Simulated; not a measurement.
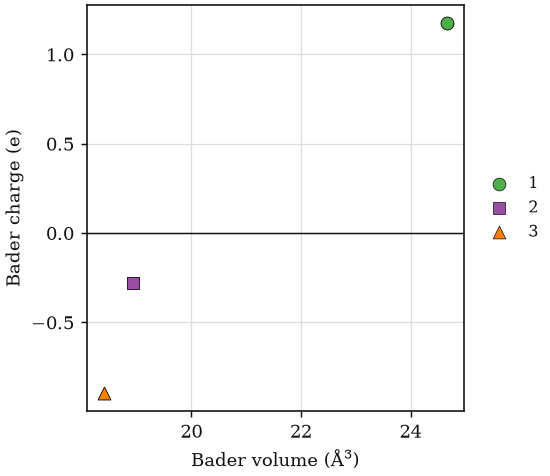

Bader charges of the atoms (positive: electrons lost), against the volumes of their basins.

Structure: CeSiRu, space group P4/nmm (No. 129), 6 atoms in the cell, a database entry, rescaled.

Method: DFT with PBE, PAW plane waves, Ueff = 4.64 eV on Ce f, spin-polarised, 4×4×3 k mesh.

Question: Which number is which element?

Answer: 1 is Ce; 2 is Si; 3 is Ru. The Bader charges are Ce +1.17 e, Si −0.28 e and Ru −0.89 e.

The run may have settled in a state above the lowest, so this need not be the ground state.

Time and hardware: the run behind this (6 atoms in its input) needed 48 s (wall time) on one thread (processor not recorded). The program was a development build.
